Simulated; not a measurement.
**AlNi3: density, localisation and related maps**

The calculation's input:

```
crystal:
  lattice:
    - [5.0091156652, 0.0, 0.0]
    - [-2.5045578326, 4.3380214166, 0.0]
    - [0.0, 0.0, 4.04025638]
  atoms:
    - { symbol: Al, position: [0.66666667, 0.33333333, 0.25] }
    - { symbol: Al, position: [0.33333333, 0.66666667, 0.75] }
    - { symbol: Ni, position: [0.32852, 0.16426, 0.75], spin: -0.36 }
    - { symbol: Ni, position: [0.83574, 0.16426, 0.75], spin: -0.36 }
    - { symbol: Ni, position: [0.83574, 0.67148, 0.75], spin: -0.36 }
    - { symbol: Ni, position: [0.67148, 0.83574, 0.25], spin: -0.36 }
    - { symbol: Ni, position: [0.16426, 0.83574, 0.25], spin: -0.36 }
    - { symbol: Ni, position: [0.16426, 0.32852, 0.25], spin: -0.36 }
basis:
  ecutwfc: 500
kpoints:
  mp_grid: { grid: [12, 12, 10] }
hamiltonian:
  xc: r2scan
scf:
  occupations: { method: gaussian, width: 0.1 }
output:
  forces: true
  stress: true
  eigenvalues: true
  populations: true
  write_density: true
  write_potential: true
  elf: true
  volumetric_format: npy
magnetization:
  spin_polarized: true
relax:
  adjacent_minimum: "off"
  f_tol: 0.01
  max_steps: 40
```

Launched as:

```sh
dft run input.yaml --threads 2 --pin off --max-ram 5120MiB --backend cpu --events-out ev --progress --plain --runs-dir out
```

Below, planes, directions and counts refer to the conventional cell (a = 5.01 Å, b = 5.01 Å, c = 4.04 Å, α = 90.00°, β = 90.00°, γ = 120.00°).

Space group P6₃/mmc; a cell that goes back to a database of computed crystals (as listed there, or changed since), not necessarily the ambient phase; spin-polarised.

Method: DFT r2SCAN, scalar-relativistic, plane waves, PAW.

In a PAW calculation such maps are meaningful between the atoms, not at the nuclei.

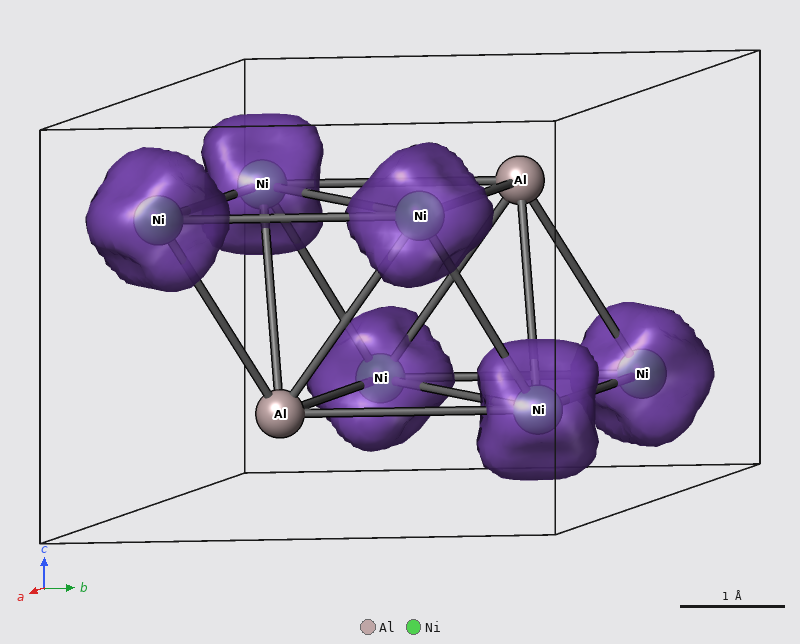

Figure 1. Isosurface of the spin density (up minus down) at −0.06 e/Å³ (purple), seen slightly off an axis. Sticks mark near contacts.

### Where is the spin, and how is it ordered?

The largest spin moments sit on Ni: −0.3 μB (×6) in one cell of 8 atoms: parallel main moments (a ferromagnetic arrangement) in this solution. The cell of the calculation (8 atoms) carries 1.7 μB of net spin moment.

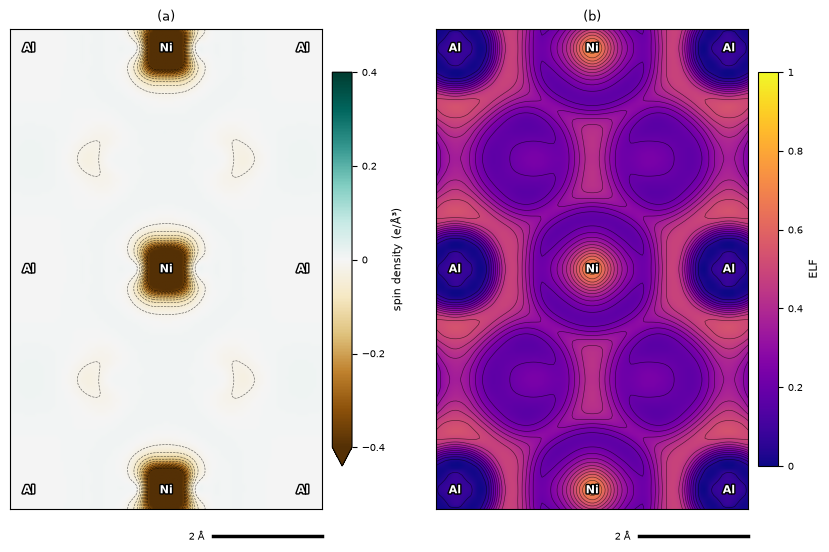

Figure 2. (a) spin density (up minus down); (b) ELF on the (100) plane of the conventional cell.

### Read the bonding off the picture.

- The plane passes through Al and Ni nuclei.
- Atoms just off the plane (Ni, 0.7 Å away) can leave unmarked features too.
- Al–Ni (2.50 Å): the ELF is about 0.40 at the midpoint.
- The features right at Ni lie inside the PAW spheres, where the map follows smoothed inner orbitals and isn't to be read closely.

### Metal or insulator at this level of theory?

It is gapless in this calculation (a metal or semimetal).

Time and hardware: the r2SCAN relaxation behind this (8 atoms in its input) took 3.8 min on 2 threads of virtual AMD Turin (Zen 5), with a peak memory of 2.1 GiB. The host was shared with other jobs. The program was a development build.
